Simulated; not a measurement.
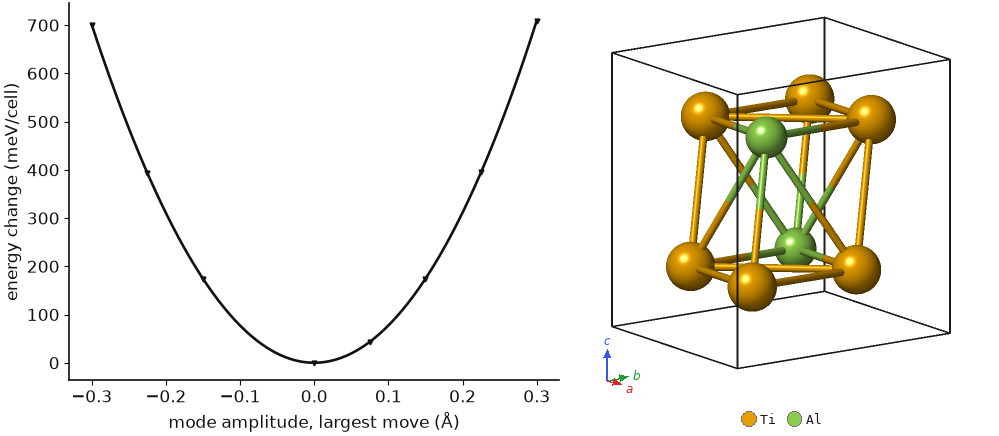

The picture above shows the energy change against mode amplitude for Ti₃Al, space group P6_3/mmc (No. 194). The cell is drawn beside the plot.

Starting cell:
```yaml
crystal:
  lattice:
    - [5.75534, 0.00000, 0.00000]
    - [-2.87767, 4.98427, 0.00000]
    - [0.00000, 0.00000, 4.65414]
  atoms:
    - { symbol: Ti, position: [0.83021, 0.16979, 0.25000] }
    - { symbol: Ti, position: [0.66042, 0.83021, 0.75000] }
    - { symbol: Ti, position: [0.83021, 0.66042, 0.25000] }
    - { symbol: Ti, position: [0.16979, 0.83021, 0.75000] }
    - { symbol: Ti, position: [0.33958, 0.16979, 0.25000] }
    - { symbol: Ti, position: [0.16979, 0.33958, 0.75000] }
    - { symbol: Al, position: [0.33333, 0.66667, 0.25000] }
    - { symbol: Al, position: [0.66667, 0.33333, 0.75000] }
```

Displacement pattern for amplitude 1 (x, y, z for each atom, in the order of the cell):
| atom | x | y | z |
| --- | --- | --- | --- |
| Ti1 | 0.08 | 0.08 | 0.00 |
| Ti2 | 0.87 | 0.43 | 0.00 |
| Ti3 | 0.05 | −1.00 | 0.00 |
| Ti4 | −0.08 | −0.08 | 0.00 |
| Ti5 | −0.87 | −0.43 | 0.00 |
| Ti6 | −0.05 | 1.00 | 0.00 |
| Al7 | 0.19 | 0.34 | 0.00 |
| Al8 | −0.19 | −0.34 | 0.00 |

Computed with an electronic-structure code: a normal mode of the cell frozen into a crystal at growing amplitude, by plane-wave density functional theory with PAW datasets, free energies less that of the undisturbed cell; scalar-relativistic. Level: PBE, no spin polarisation.

- wave cutoff: 420 eV
- k mesh: 12×12×8
- occupations: Gaussian
- smearing width: 0.15 eV
- k shift: (0, 0, 0) (mesh steps)
- start: relaxed

Is the given structure stable along this path?

Answer. Yes: the energy rises on both sides of the starting structure, which is therefore a minimum along this path.

What does the calculation give for the harmonic force constant k (E = k x²/2 near the start)?

Answer. 15.4 eV/Å².

The computed values:

| mode amplitude, largest move (Å) | energy change (meV/cell) |
| --- | --- |
| −0.300 | 701.0 |
| −0.225 | 393.5 |
| −0.150 | 174.3 |
| 0.000 | 0.0 |
| 0.075 | 43.5 |
| 0.150 | 174.4 |
| 0.225 | 395.2 |
| 0.300 | 709.5 |

Run times: 8 of the runs behind this (PBE single point; inputs of 8 atoms) took 23 s to 1.9 min of wall time each (median 94 s), on 2 threads of Intel Xeon at 2.7 GHz. Launch command: `dft run input.yaml --threads 2 --pin off --max-ram 5120MiB --backend cpu --events-out ev --progress --plain --runs-dir out`. The hosts were shared, and the program was a development build.
